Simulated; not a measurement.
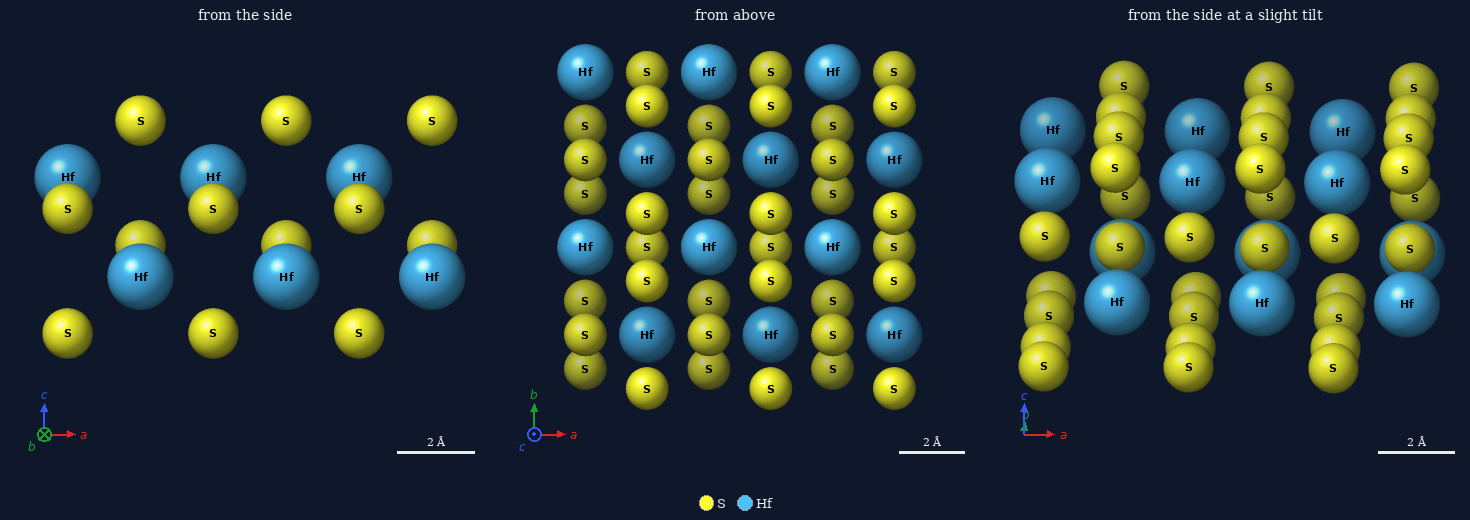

A spheres-only picture of a periodic slab, seen from the side, from above and from the side at a slight tilt. The surface normal points up in side views; the vacuum is left out. 3×2 cells are drawn in the plane, with atoms at the edges repeated.

The cell holds 2 Hf, 6 S.

Question: With which atoms do the two faces end?

Answer: The top face ends in S, the bottom face in S. The two faces are alike.

Question: Estimate the thickness.

Answer: About 6 Å from the lowest to the highest atom.

Question: List the atomic planes from top to bottom.

Answer: Six planes: S / Hf / S / S / Hf / S.

The cell started as a structure based on an entry of the Materials Project, from which, or from its relaxed cell, a slab was cut. The cell was then strained or its atoms displaced on purpose. The atoms were relaxed in a fixed cell with the program, DFT PBE+D3(BJ), scalar-relativistic, plane waves, PAW.

The PBE+D3(BJ) relaxation behind this (8 atoms in its input) needed 1.9 min (wall time) on 2 threads (processor not recorded). Command: `dft run input.yaml --threads 2 --pin off --max-ram 6144MiB --backend cpu --events-out ev --progress --plain --runs-dir out`. The program was a development build.
